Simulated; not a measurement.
```
CELL_PARAMETERS angstrom
4.21648 0.00000 0.00000
0.00000 4.52490 0.00000
0.00000 0.00000 2.76085
ATOMIC_POSITIONS crystal
Fe 0.24484 0.64958 0.00000
Fe 0.75516 0.35042 0.00000
Fe 0.25516 0.14958 0.50000
Fe 0.74484 0.85042 0.50000
C 0.00000 0.00000 0.00000
C 0.50000 0.50000 0.50000
```

Space group Pnnm; changed on purpose from its base cell (volume × 0.97, shape and atoms relaxed); computed pressure about 8 GPa in this cell; spin-polarised.

All numbers below come from DFT PBEsol, scalar-relativistic, plane waves, PAW.

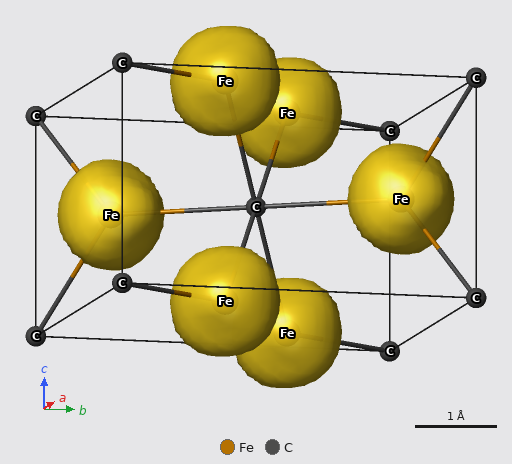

Fe₂C. Isosurface of the magnetisation density (up minus down) at +0.3 e/Å³ (yellow), seen at an oblique angle. Sticks mark near contacts.

In a PAW calculation such maps are meaningful between the atoms, not at the nuclei.

Which atoms carry the moments, and with what signs?

The spin density sits on Fe: +1.3 μB (×4) in one cell of 6 atoms, with smaller moments on other sites: C (up to −0.09 μB): parallel moments (a ferromagnetic arrangement) in this solution. The cell of the calculation (6 atoms) carries 5.5 μB of net spin moment.

A run of the PBEsol fixed-volume relaxation behind this (6 atoms in its input) took 6.1 min of wall time on 2 threads of Intel Xeon at 2.5 GHz (Skylake/Cascade Lake), with a peak memory of 0.89 GiB. The host was shared, and the program was a development build.
